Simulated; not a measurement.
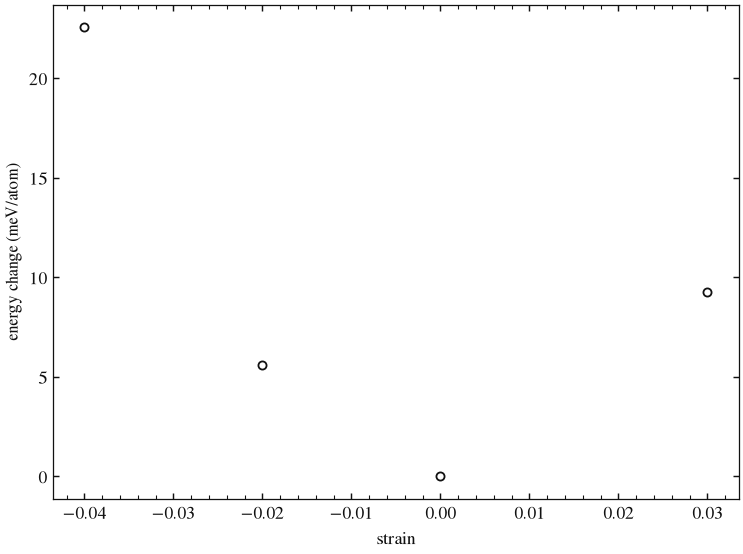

The picture above shows the energy change against strain.

Method: homogeneous strain of a crystal along one Voigt pattern with engineering shear, fractional coordinates fixed, by plane-wave density functional theory with PAW datasets, free energies less that of the undisturbed cell, pressure positive in compression; scalar-relativistic. Level: r2SCAN, no spin polarisation.

For which of these solids was it computed?
A. Mo, P6/mmm (No. 191), 16.6 Å³/atom, strain pattern [1, 0, 0, 0, 0, 0]
B. AlN, P6_3mc (No. 186), 10.4 Å³/atom, strain pattern [0, 0, 0, 0, 0, 1]
C. Ge, Cmmm (No. 65), 18.7 Å³/atom, strain pattern [0, 0, 1, 0, 0, 0]

C, Ge: energy change from 0.00 meV/atom to 22.57 meV/atom. The others give: AlN, energy change from 0.00 meV/atom to 2.44 meV/atom; Mo, energy change from −1.20 meV/atom to 34.81 meV/atom.

For AlN, limits of the calculation: reference crystal is not relaxed.

For Mo, limits of the calculation: reference crystal is not relaxed.

Cost: 23 of the runs behind this (r2SCAN single point) took 7.8 to 64 s of wall time each (median 38 s), on 1 to 2 threads of various AMD EPYC, Arm Neoverse and Intel Xeon processors. The hosts were shared, so the times are rough. The program was a development build.
